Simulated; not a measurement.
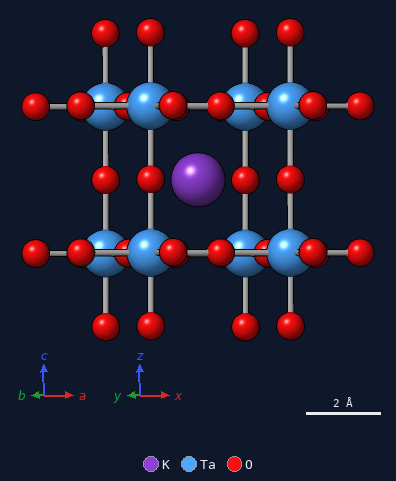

A crystal of KTaO3 (Pm-3m): the ratio of the cell's length along z to its lengths across, counted as 1 for the reference, is changed at fixed volume (a tetragonal or Bain path), with the atoms kept at their fractional coordinates. x, y and z are the Cartesian axes of the input. The picture shows the reference cell. Style: ball-and-stick. Shown: the cell of the calculation, along the b axis, with a slight tilt.

Theory: DFT PBEsol, scalar-relativistic, plane waves, PAW. Settings: plane-wave cutoff 420 eV; k-point mesh 8 × 8 × 8; occupations gaussian; smearing width 0.05 eV; no spin polarisation. Energies (free energies at the smearing named) are counted from the cell as listed in its source, which wasn't relaxed.

```xyz
5
Lattice="3.9883 0.0000 0.0000 0.0000 3.9883 0.0000 0.0000 0.0000 3.9883" Properties=species:S:1:pos:R:3 pbc="T T T"
K     1.9942    1.9942    1.9942
Ta    0.0000    0.0000    0.0000
O     1.9942    0.0000    0.0000
O     0.0000    1.9942    0.0000
O     0.0000    0.0000    1.9942
```

Question: Give the energy at each point (the relative ratio: 0.650, 0.707, 0.780, 0.850, 0.920, 0.960, 1.000, 1.100, 1.200, 1.300, 1.414, 1.500).

Answer:
```
axial ratio over its reference value  energy change (meV/atom)
                               0.650                      3114
                               0.707                      1823
                               0.780                       817
                               0.850                       311
                               0.920                        74
                               0.960                        17
                               1.000                         0
                               1.100                        83
                               1.200                       288
                               1.300                       582
                               1.414                      1004
                               1.500                      1377
```

The lowest computed point lies at the relative ratio 1.00 (0 meV/atom). The distortion takes the space group from Pm-3m to P4/mmm. At the relative ratio 1.50 the cell of the drawing goes a 3.988 → 3.484 Å, b 3.988 → 3.484 Å, c 3.988 → 5.226 Å. The band gap on the mesh, 2.13 eV in the reference, closes at 0.65.

Timing: 12 of the runs behind this (PBEsol single point; inputs of 5 atoms) took 3.8 to 8.5 s of wall time each (median 7.3 s), on one thread (processor not recorded). The program was a development build.
